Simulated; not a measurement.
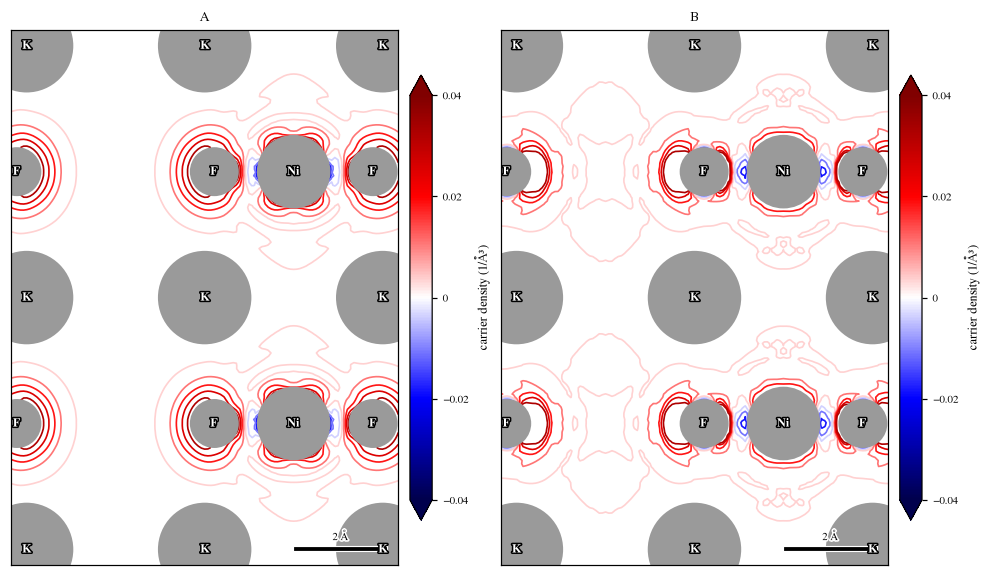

K$_{2}$NiF$_{6}$, doped once with holes and once with electrons (1 e in the calculation's cell of 9 atoms, uniform background, atoms fixed). Each panel shows the carrier's density (positive where it sits) on the (011) plane of the conventional cell; grey discs cover the cores. Cores are masked to 1.0 Å (K), 0.8 Å (Ni) and 0.6 Å (F). This is very heavy doping.

Space group Fm-3m; computed without spin polarisation. The cell comes from a database of computed structures, not from a measurement.

Theory: DFT r2SCAN, scalar-relativistic, plane waves, PAW.

### Tell the hole from the electron.

A is the hole: outside the cores it is densest at the edge of the masked core of F; it divides as F about 80 %, K about 10 % and Ni about 10 %. B is the electron: outside the cores it is densest at the edge of the masked core of F; it divides as F about 75 %, Ni about 15 % and K about 10 %. Shares are sums over atomic cells sized by the Bader volumes, which fill 30 % (K), under 10 % (Ni) and 65 % (F) of the cell, so only an excess over these marks a preference; they are shares of the net change, screening included, and the band-edge orbitals themselves can be more concentrated.

Run times: 65 s (hole) and 57 s (electron), on 2 threads of Arm Neoverse N1, with other jobs on the host.
